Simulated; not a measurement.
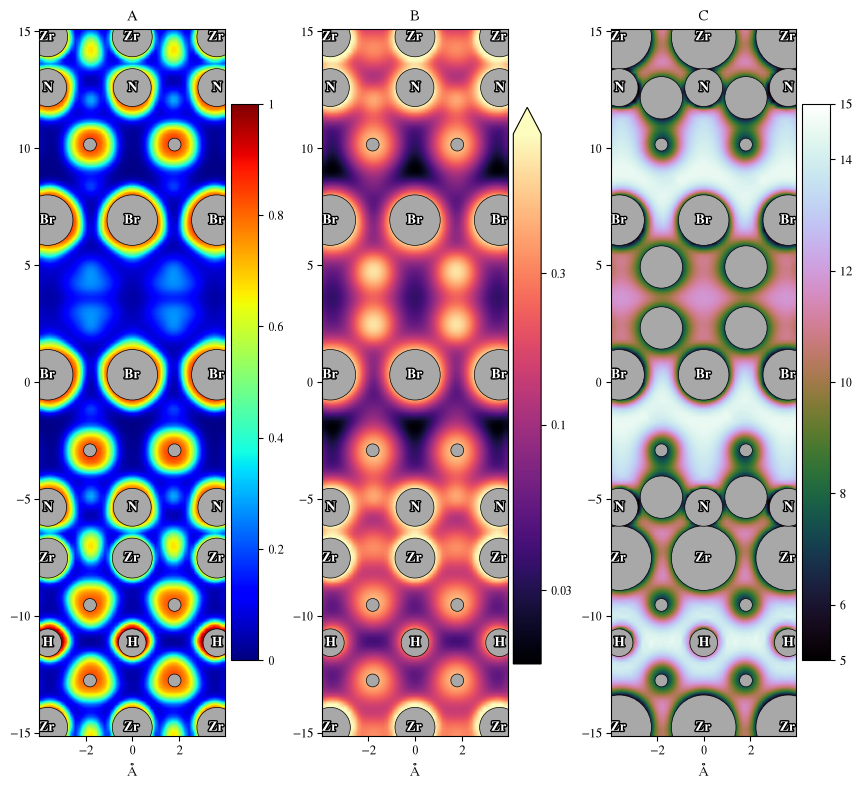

Zr2HBr2N2: 3 fields on the (100) plane of the conventional cell, with unlabelled colour scales. Grey discs cover the atomic cores.

Space group R-3m; a cell that goes back to a database of computed crystals (as listed there, or changed since), not necessarily the ambient phase; computed without spin polarisation.

The calculation used DFT PBE+D3(BJ), scalar-relativistic, plane waves, PAW.

### Which field does each panel show? The fields are: electron localisation function, electrostatic potential energy of an electron and valence pseudo-density.

Panel A: electron localisation function. Panel B: valence pseudo-density. Panel C: electrostatic potential energy of an electron (low next to the atoms, rising into the space between them).

The PBE+D3(BJ) cell relaxation behind this (7 atoms in its input) needed 45 s of wall time on 2 threads of Intel Xeon Platinum 8488C (Sapphire Rapids), with a peak memory of 0.86 GiB. The host was shared, so the time is rough. The program was a development build.
